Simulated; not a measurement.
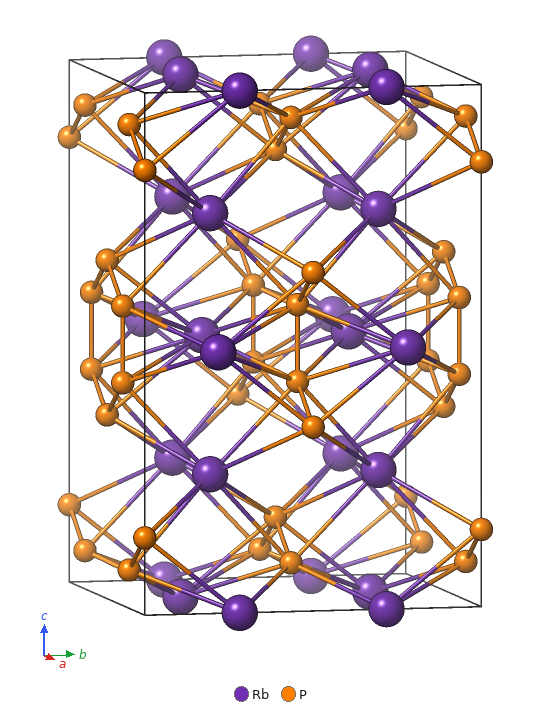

Crystal structure, ball-and-stick style, seen slightly off an axis. The lines enclose the conventional unit cell; boundary atoms appear with their images. Cell: a = 9.12 Å, b = 9.76 Å, c = 14.81 Å, α = 90.00°, β = 90.00°, γ = 90.00°.

Where the cell comes from: a structure as deposited in the Crystallography Open Database, scaled to 103.7 % of the listed volume. No relaxation was applied. An electronic-structure calculation with the program was run on it.

Give a description of the structure.

Answer. Its composition is Rb2P3. It is face-centred orthorhombic, space group Fmmm (No. 69). The cell holds 40 atoms (16 Rb, 24 P), Z = 8. P is coordinated by six Rb and two P (about 3.5 to 3.7 Å to Rb, 2.2 Å to P). Rb takes two kinds of site: 8h with ten P at about 3.5 to 3.6 Å; 8f with eight P at about 3.6 to 3.7 Å. With all bonds counted the structure is a three-dimensional framework. Leaving out the bonds to Rb, what remains is separate P6 groups.

Method used: unnamed code, DFT, PAW plane waves, r2SCAN. It ran with a kinetic-energy cutoff of 500 eV, k-points about 0.26 Å⁻¹ apart, Methfessel-Paxton smearing of 0.028 eV, no spin polarisation.

Predict the gap.

Answer. A semiconductor at this level, with a gap of 0.96 eV on the k-mesh.

What does a Bader analysis give?

Answer. Rb +0.79 e; P -0.53 e.

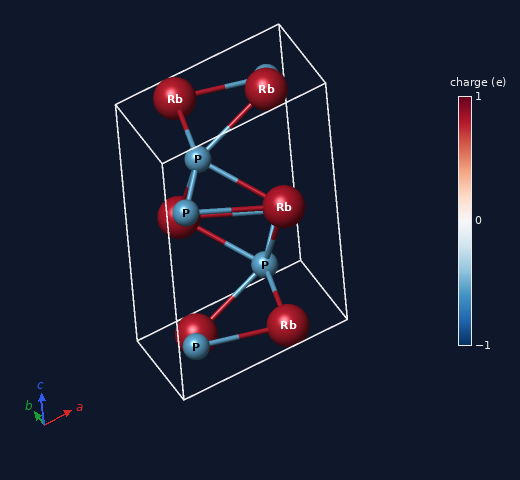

The atoms coloured by those charges. The run's cell of 10 atoms is drawn, so axes and origin can differ from the first picture.

Is this the optimised geometry for these settings?

Answer. No. The largest force is 0.33 eV/Å, on P. The pressure is -1.0 GPa, so the cell would contract.
